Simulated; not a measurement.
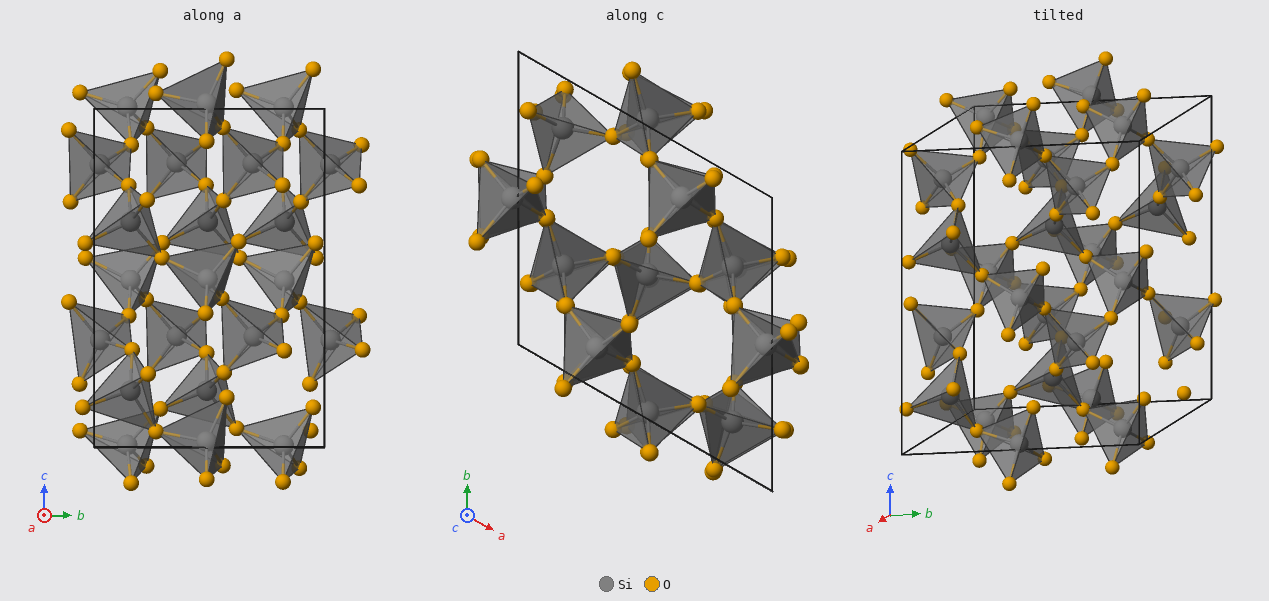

Crystal structure, polyhedral style, seen along the a axis, along the c axis and slightly off an axis. The lines enclose the simulation cell; boundary atoms appear with their images. A few atoms beyond the faces are included.

A stick is drawn for O–Si up to 2.05 Å (cut-off distances).

The composition is Si$_{17}$O$_{36}$.

What does the coordination shell of Si look like?

Each Si has four O in a distorted tetrahedral arrangement.

Describe the bonded network.

The bonds build a three-dimensional framework.

What polyhedra appear, and what do they share?

The polyhedra are SiO4 tetrahedra; they share corners.

Provenance: a structure as deposited in the Crystallography Open Database, repeated into a supercell with a point defect put in. The atoms were relaxed in a fixed cell with DFT, PBE, plane-wave PAW, scalar-relativistic.

Time and hardware: the run behind this (53 atoms in its input) needed 9.7 min (wall time) on 4 threads of Intel Xeon Platinum 8175M (Skylake/Cascade Lake), with a peak memory of 4 GiB. The host was shared with other jobs. The program was a development build.
